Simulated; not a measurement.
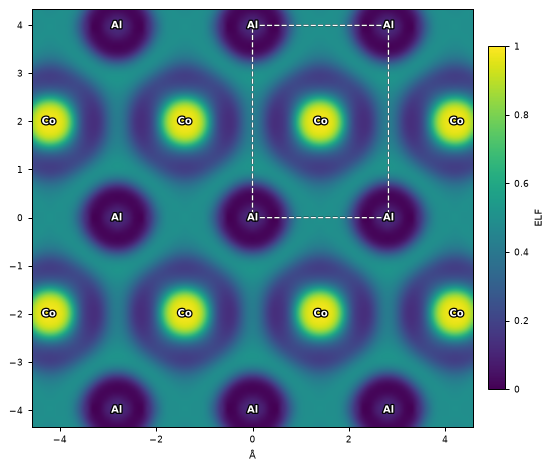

The picture shows: AlCo. Electron localisation function on the (011̄) plane of the conventional cell.

Space group Pm-3m; a cell that goes back to a database of computed crystals (as listed there, or changed since), not necessarily the ambient phase; computed without spin polarisation.

Method: DFT PBEsol, scalar-relativistic, plane waves, PAW.

Core electrons are frozen (PAW), and the valence fields are smoothed inside the atomic spheres.

```xyz
2
Lattice="2.8229 0.0000 0.0000 0.0000 2.8229 0.0000 0.0000 0.0000 2.8229" Properties=species:S:1:pos:R:3 pbc="T T T"
Al    1.4114    1.4114    1.4114
Co    0.0000    0.0000    0.0000
```

### Interpret the plot.

The section cuts through Al and Co sites.
Al–Co (2.44 Å): the ELF is about 0.40 at the midpoint.
The features right at Co lie inside the PAW spheres, where the map follows smoothed inner orbitals and isn't to be read closely.

### Does the calculation give a band gap?

It is gapless in this calculation (a metal or semimetal).

Run time: the PBEsol cell relaxation behind this (2 atoms in its input) took 2.4 min of wall time on 2 threads of Intel Xeon Platinum 8259CL (Skylake/Cascade Lake), with a peak memory of 0.73 GiB. The host was shared, and the program was a development build.
